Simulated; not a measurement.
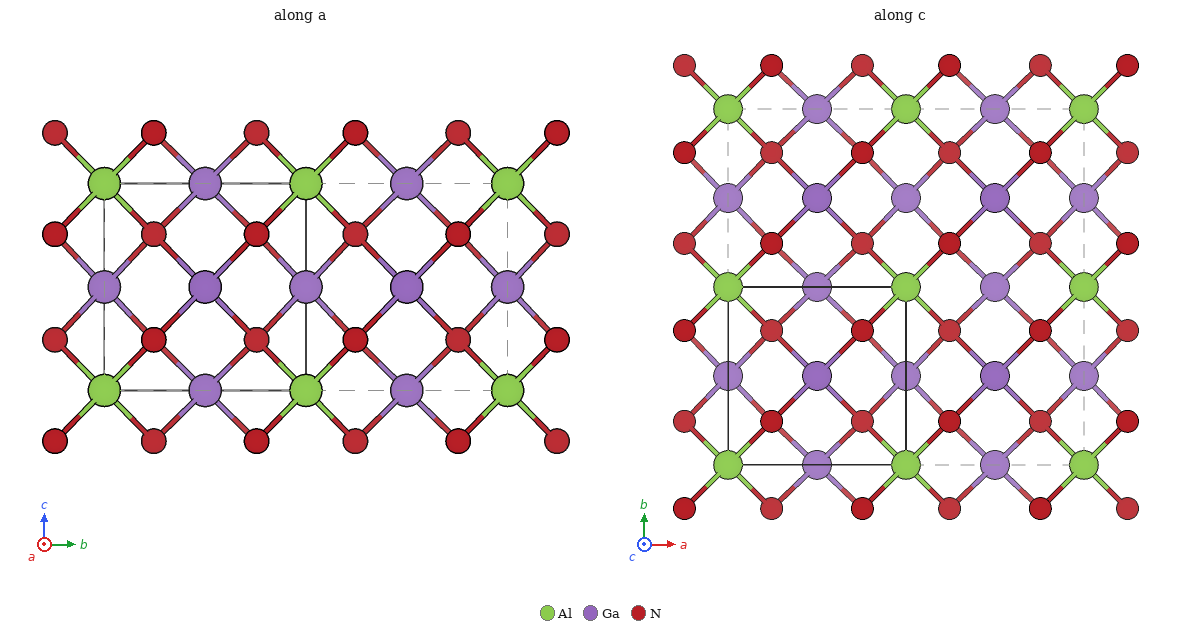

The structure above is drawn in ball-and-stick style and viewed along the a axis and along the c axis. The picture spans 2×2×1 cells, one conventional unit cell being drawn with solid lines. Some neighbours outside the box are added.

AlGa₃N₄, space group P-42m (No. 111), a = 4.24 Å, b = 4.24 Å, c = 4.36 Å, α = 90.00°, β = 90.00°, γ = 90.00°.

Level of theory and settings: DFT PBEsol, scalar-relativistic, plane waves, PAW, plane waves to 420 eV, Brillouin-zone sampling on a 6×6×6 mesh, Gaussian smearing of 0.05 eV, no spin polarisation.

Q: What does the calculation say: metal or gapped?

A: An insulator at this level, with a gap of 3.14 eV on the k-mesh (the true edges may lie between mesh points, so the gap can be somewhat smaller).

Q: How far is the cell from zero pressure?

A: The computed pressure is 32.0 GPa (compressed: it would expand). The stress isn't hydrostatic: its largest component is 33.0 GPa in size.

The structure comes from a structure listed in the Materials Project. The cell was then strained or its atoms displaced on purpose. It was the input of a calculation with the program.

At this level of theory the run's own cell isn't at rest (compressed, at 32 GPa), so its distances can differ from those at equilibrium, the more so the softer the solid.

Time and hardware: the PBEsol single point behind this (8 atoms in its input) took 4.9 s of wall time on 2 threads of AMD EPYC 7R43 (Zen 3), with a peak memory of 0.44 GiB. The command was `dft run input.yaml --threads 2 --pin off --max-ram 5120MiB --backend cpu --events-out ev --progress --plain --runs-dir out`. The host was shared, and the program was a development build.
